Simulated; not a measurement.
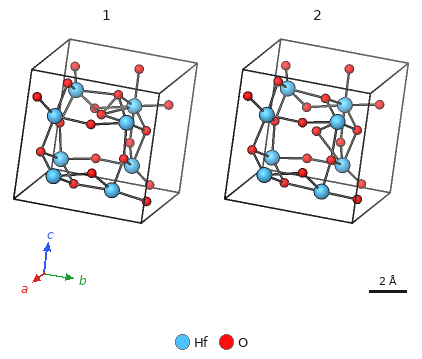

Two geometries of a defect cell of composition Hf8O17, drawn at one scale. One is the start of a relaxation, the other its converged end. Style: ball-and-stick. Shown: the cell of the calculation (origin shifted), slightly off an axis.

The calculation used DFT PBE, scalar-relativistic, plane waves, PAW. (plane-wave cutoff 420 eV; k-point mesh 2 × 2 × 2; occupations gaussian; smearing width 0.02 eV; mesh shifted by (0.5, 0.5, 0.5); no spin polarisation; atoms relaxed in a fixed cell; force threshold 0.03 eV/Å; at most 40 steps)

Which of the two is the end point?

Structure 1 is the relaxed one. Atoms near the defect were shaken at random by about 0.05 Å in each direction, so part of the fall in energy undoes that. An O atom moves most: 0.95 Å along [0 −1 2]. By element the largest moves are O 0.95 Å, Hf 0.11 Å. The cell doesn't change. Near-neighbour distances that change, for instance: Hf–O 2.605 → 3.459 Å, Hf–O 3.000 → 2.148 Å, O–O 1.879 → 1.459 Å, Hf–O 2.083 → 2.387 Å. New near contacts form, among them: Hf–O (3.00 → 2.15 Å). Near contacts open, among them: Hf–O (2.60 → 3.46 Å). Among the angles between lasting bonds that change: Hf–O–Hf 134.1° → 116.5°, Hf–O–Hf 100.8° → 116.7°, Hf–O–Hf 99.1° → 105.4°. The energy falls by 2.226 eV per cell of the calculation in 16 accepted moves (17 points after the start). Largest force component: 4 eV/Å at the start, 0.017 eV/Å at the end. The line search rejected the trial step at point 7 of the run, counted from 0.

Limits of the set-up: the periodic images lie only 6.8 Å apart, so the values are limited by the cell's size.

Run time: the PBE relaxation behind this (25 atoms in its input) took 2 min (wall time) on 8 threads of Arm Neoverse V2, with a peak memory of 1.3 GiB. Command: `dft run input.yaml --threads 8 --pin off --max-ram 16384MiB --backend cpu --events-out ev --progress --plain --runs-dir out`. The host was shared, and the program was a development build.
